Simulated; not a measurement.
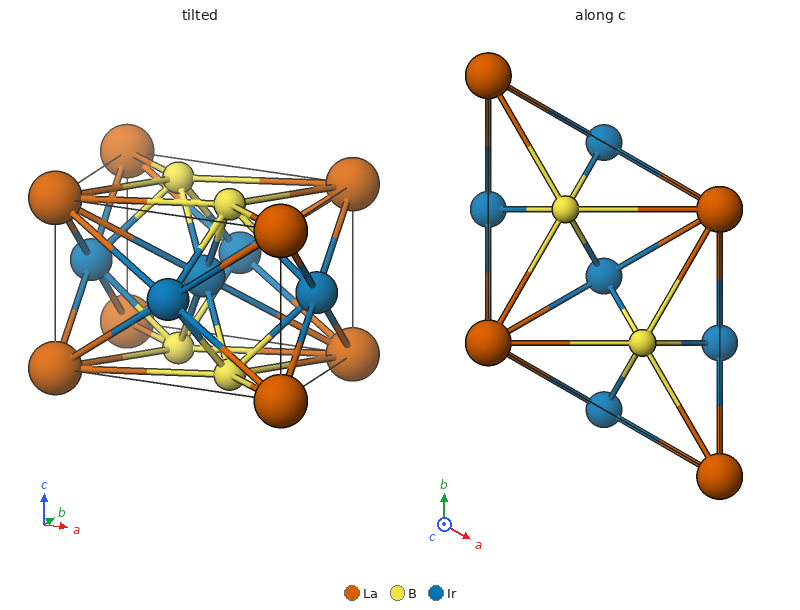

Crystal structure, ball-and-stick style, seen slightly off an axis and along the c axis. One conventional unit cell is framed, with atoms on its boundary repeated. Cell: a = 5.57 Å, b = 5.57 Å, c = 3.10 Å, α = 90.00°, β = 90.00°, γ = 120.00°.

Its origin is a structure as deposited in the Crystallography Open Database. Earlier steps of the study may have refined or changed the cell and positions. It was the input of a calculation with the program.

What can be read from this drawing?

Answer. Chemical formula LaB2Ir3. The structure has P6/mmm (No. 191) symmetry and a primitive hexagonal lattice. In terms of structure types, this is CeCo₃B₂ type. Cell content 1 La, 2 B, 3 Ir; Z = 1. The B atoms are each bonded to six Ir and three La (about 2.2 Å to Ir, 3.2 Å to La). Some metal-metal contacts may not be counted. The bonds build a three-dimensional framework.

Method used: unnamed code, DFT r2SCAN, scalar-relativistic, plane waves, PAW. It ran with an energy cutoff of 500 eV, k-point mesh 6×6×10, Gaussian smearing of 0.05 eV, no spin polarisation.

Does it come out as a metal, or with a gap?

Answer. No gap: in this calculation bands cross the Fermi level.

Give the Bader charge of each element.

Answer. La +1.56 e; B +0.01 e; Ir -0.53 e.

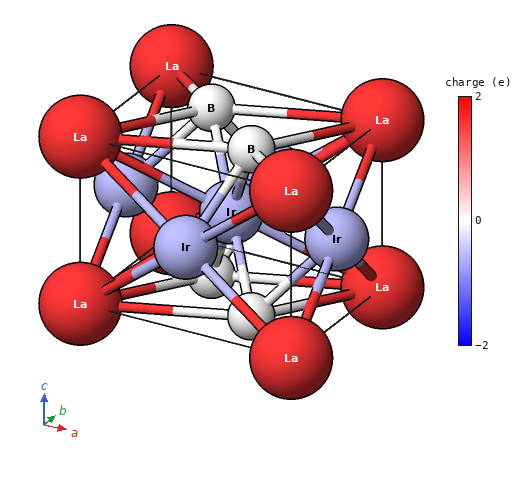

The atoms coloured by those charges. The run's cell of 6 atoms is drawn.

Has the structure come to rest?

Answer. Yes. All forces vanish to within 0.01 eV/Å. The pressure is 0.0 GPa, close to zero.

Time and hardware: the r2SCAN single point behind this (6 atoms in its input) took 39 s of wall time on 4 threads of Arm Neoverse V1, with a peak memory of 0.89 GiB. The command was `dft run input.yaml --threads 4 --pin off --max-ram 8192MiB --backend cpu --events-out ev --progress --plain --runs-dir out`. The host was shared with other jobs. The program was a development build.
